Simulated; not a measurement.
# Single-point calculation of HfO$_{2}$ (part 2 of 2)

The same run, continued: HfO$_{2}$ (slab, 24 atoms in the cell); DFT PBE, scalar-relativistic, plane waves, PAW, no spin polarisation; cutoff 420 eV, 2×3×1 k-mesh, Gaussian smearing of 0.05 eV. The structure derives from an entry of the Crystallography Open Database. It belongs to a series of runs on one base structure; here: the slab at its places in the relaxed adsorbed structure.

Geometry of the input (Å; fractional positions):
```
7.2091  0.0000  0.0000
0.0000  5.0976  0.0000
0.0000  0.0000  25.5546
Hf 0.2500  0.5000  0.3131
Hf 0.7500  0.5000  0.3131
O  0.5000  0.7500  0.3131
O  0.0000  0.7500  0.3131
O  0.5000  0.2500  0.3131
O  0.0000  0.2500  0.3131
Hf 0.5000  0.0000  0.3836
Hf 0.0000  0.0000  0.3836
O  0.7500  0.2500  0.3836
O  0.2500  0.2500  0.3836
O  0.7500  0.7500  0.3836
O  0.2500  0.7500  0.3836
Hf 0.7495  0.5010  0.4616
Hf 0.2506  0.5009  0.4615
O  -0.0001  0.7478  0.4548
O  0.5002  0.7488  0.4560
O  0.0001  0.2530  0.4552
O  0.4999  0.2538  0.4557
Hf -0.0001  0.0002  0.5164
Hf 0.4999  0.0026  0.5182
O  0.2496  0.2430  0.5270
O  0.7505  0.2431  0.5269
O  0.2469  0.7608  0.5263
O  0.7533  0.7608  0.5264
```

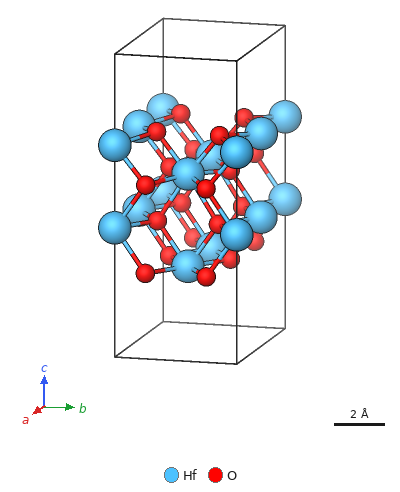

The structure (ball-and-stick view of the cell of the calculation, with the vacuum cut short, seen slightly off an axis). An atom can appear more than once, as a periodic image.

## Output, continued
```
  k-point 1: bands = ["-60.6648", "-60.5252", "-60.5212", "-60.4605", "-60.4176", "-60.4133", "-60.0553", "-60.0219", "-29.6650", "-29.5323", "-29.4506", "-29.3978", "-29.3820", "-29.3806", "-29.3307", "-29.1604", "-29.1487", "-29.1138", "-29.1131", "-29.1015", "-29.0761", "-29.0686", "-29.0091", "-28.9994", "-28.9430", "-28.8533", "-28.8110", "-28.7395", "-28.7280", "-28.7095", "-28.6764", "-28.6095", "-17.4586", "-16.9771", "-16.7474", "-16.6270", "-16.1982", "-15.9352", "-15.8944", "-15.5269",
      "-15.5253", "-15.4294", "-15.2598", "-15.1498", "-15.0406", "-14.9253", "-14.5362", "-14.4492", "-10.6236", "-10.6148", "-10.5758", "-10.5492", "-10.5450", "-10.5274", "-10.5247", "-10.5209", "-10.5159", "-10.4848", "-10.4779", "-10.4641", "-10.4584", "-10.4459", "-10.4431", "-10.4357", "-10.4356", "-10.4068", "-10.3977", "-10.3606", "-10.3597", "-10.3538", "-10.3466", "-10.3418", "-10.3357", "-10.3256", "-10.3205", "-10.3142", "-10.3063", "-10.3040", "-10.2995", "-10.2946",
      "-10.2914", "-10.2912", "-10.2894", "-10.2826", "-10.2676", "-10.2632", "-10.2593", "-10.2571", "-10.2563", "-10.2144", "-9.9492", "-9.9448", "-9.9423", "-9.9390", "-9.9355", "-9.9314", "-9.9165", "-9.9076", "-9.9041", "-9.9017", "-9.9015", "-9.8982", "-9.8871", "-9.8515", "-4.5983", "-4.5649", "-4.4688", "-4.2189", "-3.8340", "-3.7550", "-3.5818", "-3.4600", "-3.3953", "-3.3373", "-3.2245", "-2.9741", "-2.8952", "-2.7733", "-2.6693", "-2.6591",
      "-2.5309", "-2.4455", "-2.3377", "-2.2132", "-2.0950", "-1.8953", "-1.6712", "-1.6431", "-1.5724", "-1.2903", "-1.2596", "-1.0817", "-1.0172", "-0.9813", "-0.8367", "-0.7705", "-0.7506", "-0.7090", "-0.5459", "-0.4864", "-0.3263", "-0.1580", "-0.1339", "-0.0121", "0.0398", "0.0860", "0.1444", "0.1999", "0.3789", "0.4130", "0.6864", "1.0088", "3.9828", "4.5229", "4.6361", "4.8519", "4.9676", "5.0745", "5.1578", "5.1678",
      "5.2037", "5.3905", "5.4458", "5.5238", "5.5292", "5.5407", "5.6710", "5.7286", "5.7554", "5.8587", "5.9527", "6.1982", "6.2437", "6.2914", "6.3673", "6.5889", "6.7617", "6.9889", "7.1630", "7.5636", "7.6038", "7.7367", "7.7447"]
  k-point 2: bands = ["-60.6649", "-60.5236", "-60.5229", "-60.4612", "-60.4158", "-60.4144", "-60.0552", "-60.0220", "-29.6627", "-29.5078", "-29.4572", "-29.3891", "-29.3882", "-29.3393", "-29.2389", "-29.2152", "-29.1659", "-29.1271", "-29.1215", "-29.0974", "-29.0878", "-29.0385", "-29.0000", "-28.9730", "-28.9684", "-28.9491", "-28.7340", "-28.7305", "-28.7181", "-28.7058", "-28.7037", "-28.6897", "-17.3137", "-17.3058", "-16.6107", "-16.6061", "-16.0647", "-16.0552", "-15.7465", "-15.7276",
      "-15.4087", "-15.4035", "-15.1643", "-15.1497", "-15.0315", "-15.0228", "-14.4540", "-14.4438", "-10.6238", "-10.6117", "-10.5776", "-10.5479", "-10.5474", "-10.5265", "-10.5258", "-10.5168", "-10.5161", "-10.4785", "-10.4740", "-10.4733", "-10.4622", "-10.4420", "-10.4413", "-10.4395", "-10.4388", "-10.4067", "-10.4000", "-10.3646", "-10.3529", "-10.3523", "-10.3387", "-10.3328", "-10.3299", "-10.3292", "-10.3195", "-10.3165", "-10.3093", "-10.3057", "-10.3007", "-10.2993",
      "-10.2952", "-10.2923", "-10.2920", "-10.2908", "-10.2776", "-10.2653", "-10.2639", "-10.2620", "-10.2410", "-10.2103", "-9.9469", "-9.9461", "-9.9395", "-9.9374", "-9.9348", "-9.9271", "-9.9118", "-9.9112", "-9.9021", "-9.9003", "-9.8992", "-9.8951", "-9.8920", "-9.8600", "-4.8868", "-4.8855", "-4.2606", "-4.2428", "-4.1917", "-4.1805", "-3.7480", "-3.7342", "-3.6530", "-3.6502", "-3.4720", "-3.4666", "-3.0045", "-2.9927", "-2.6041", "-2.5956",
      "-2.4755", "-2.4679", "-2.1999", "-2.1995", "-2.1326", "-2.1256", "-1.8181", "-1.7996", "-1.3181", "-1.3098", "-1.1499", "-1.1149", "-1.0407", "-1.0358", "-0.9368", "-0.9152", "-0.6494", "-0.6408", "-0.3036", "-0.3028", "-0.2212", "-0.2171", "-0.0473", "-0.0338", "0.3364", "0.3433", "0.7221", "0.7294", "1.0702", "1.0765", "1.8632", "1.8727", "3.9844", "3.9870", "4.2003", "4.3294", "5.0171", "5.0598", "5.1602", "5.2294",
      "5.2471", "5.2727", "5.5382", "5.5436", "5.6213", "5.6562", "5.8285", "5.8833", "5.9810", "6.0861", "6.1150", "6.1345", "6.1726", "6.2409", "6.3683", "6.3741", "6.7171", "6.7705", "6.7897", "6.9371", "7.0999", "7.1179", "7.5216"]
  k-point 3: bands = ["-60.6648", "-60.5236", "-60.5229", "-60.4605", "-60.4161", "-60.4149", "-60.0552", "-60.0220", "-29.6602", "-29.5022", "-29.4642", "-29.3891", "-29.3882", "-29.3583", "-29.2450", "-29.1885", "-29.1874", "-29.1504", "-29.1255", "-29.1239", "-29.0455", "-29.0189", "-28.9920", "-28.9740", "-28.9684", "-28.9581", "-28.7372", "-28.7292", "-28.7144", "-28.7092", "-28.7014", "-28.6843", "-17.1324", "-17.1226", "-16.7781", "-16.7698", "-15.9275", "-15.9214", "-15.7298", "-15.7161",
      "-15.4996", "-15.4982", "-15.3109", "-15.2994", "-14.9029", "-14.8935", "-14.6147", "-14.6049", "-10.6236", "-10.6148", "-10.5764", "-10.5493", "-10.5449", "-10.5264", "-10.5256", "-10.5184", "-10.5176", "-10.4782", "-10.4725", "-10.4718", "-10.4619", "-10.4412", "-10.4406", "-10.4396", "-10.4390", "-10.4068", "-10.3992", "-10.3630", "-10.3527", "-10.3520", "-10.3416", "-10.3359", "-10.3332", "-10.3325", "-10.3170", "-10.3159", "-10.3109", "-10.3106", "-10.3002", "-10.2984",
      "-10.2941", "-10.2932", "-10.2923", "-10.2892", "-10.2675", "-10.2633", "-10.2609", "-10.2600", "-10.2482", "-10.2294", "-9.9455", "-9.9440", "-9.9423", "-9.9389", "-9.9347", "-9.9264", "-9.9104", "-9.9089", "-9.9052", "-9.9034", "-9.9016", "-9.8987", "-9.8913", "-9.8682", "-4.3215", "-4.3203", "-4.0330", "-4.0275", "-4.0255", "-4.0085", "-3.6289", "-3.6160", "-3.5298", "-3.5067", "-2.8645", "-2.8624", "-2.6965", "-2.6943", "-2.6056", "-2.6020",
      "-2.5472", "-2.5465", "-2.2399", "-2.2292", "-1.9967", "-1.9941", "-1.9593", "-1.9567", "-1.5355", "-1.5314", "-1.3249", "-1.3237", "-1.0694", "-1.0622", "-0.9347", "-0.9233", "-0.7129", "-0.7106", "-0.5348", "-0.5296", "-0.2030", "-0.1961", "-0.0983", "-0.0920", "0.0853", "0.0934", "0.1772", "0.1876", "0.2695", "0.2718", "0.8842", "0.8898", "4.2718", "4.2730", "4.4570", "4.5756", "5.0966", "5.1400", "5.2199", "5.2228",
      "5.3427", "5.3860", "5.5016", "5.5061", "5.6005", "5.6541", "5.8103", "5.8490", "5.9130", "5.9288", "6.0933", "6.1553", "6.4014", "6.4457", "6.5905", "6.7540", "6.9468", "6.9487", "7.3305", "7.3510", "7.6762", "7.6819", "7.7769"]
```

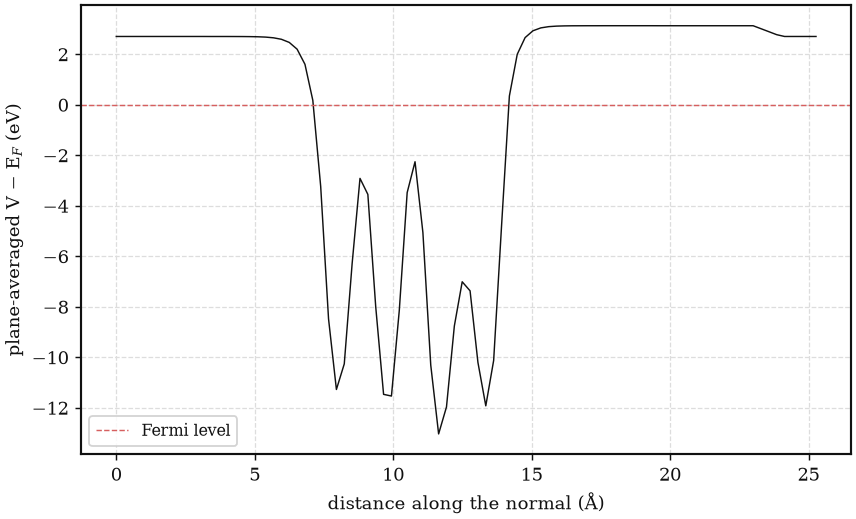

Plane average of the electrostatic potential energy of an electron across the cell, from the Fermi level. The vacuum level lies 3.13 eV above the Fermi level on the upper side and 2.71 eV on the lower.

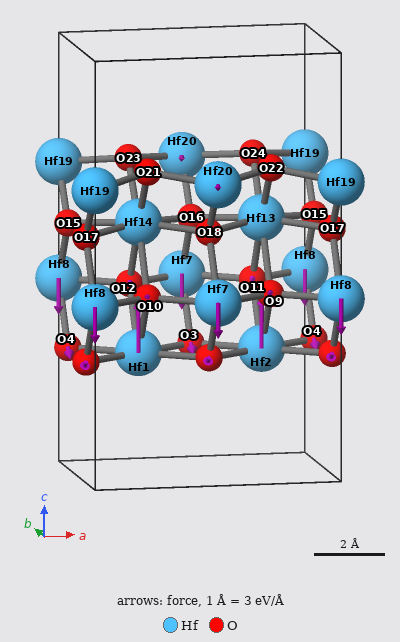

Forces on the atoms as pink arrows (ball-and-stick view of the cell of the calculation, with the vacuum cut short, seen slightly off an axis; atoms are numbered from 1 in the order of the input); the smallest are left out. The largest act on Hf1, Hf2 (4.58 eV/Å); Hf8 (3.21 eV/Å); Hf7 (3.15 eV/Å). The geometry is not a stationary point of this energy.

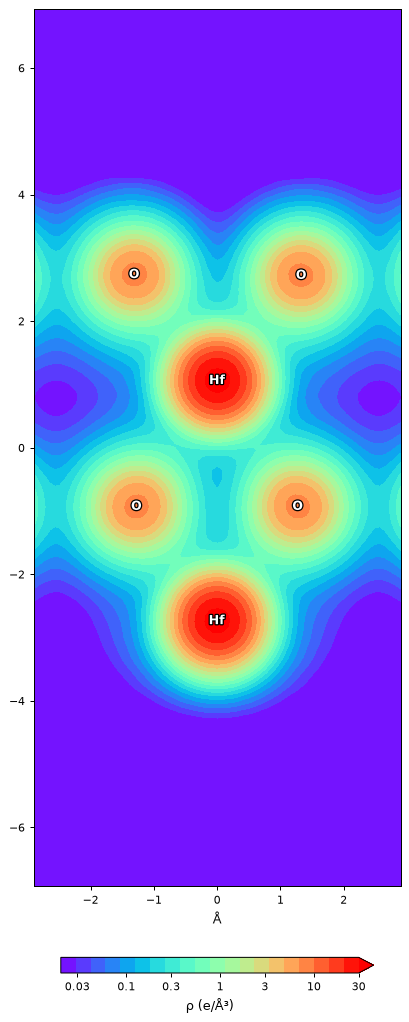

Valence charge density (pseudo) on the (100) plane of the calculation cell, a cut from vacuum to vacuum. Atoms in the plane: Hf and O. Hf–O (2.13 Å): the density is about 0.71 e/Å³ at the midpoint. Hf–O (2.21 Å): the density is about 0.57 e/Å³ at the midpoint. The density dies away to nearly zero in the vacuum. The fields are those of the smooth PAW valence density.

## Summary

- outcome: converged
- electrons treated: 304
- free energy: −134883.5277 eV
- vacuum level above the Fermi level, top face: 3.13 eV
- vacuum level above the Fermi level, bottom face: 2.71 eV
- Fermi energy: 2.830 eV
- gap on the k-point mesh: 1.66 eV
- vacuum level above the Fermi level (upper face): 3.13 eV
- largest force (length of the vector): 4.585 eV/Å
- wall time: 8.6 s (CPU time 27 s)
- peak memory: 2.7 GiB

## Notes

Spin–orbit coupling is left out, which matters for Hf.

Hardware used: 4 threads of AMD EPYC 9R45 (Zen 5). The host was shared, and the program was a development build.
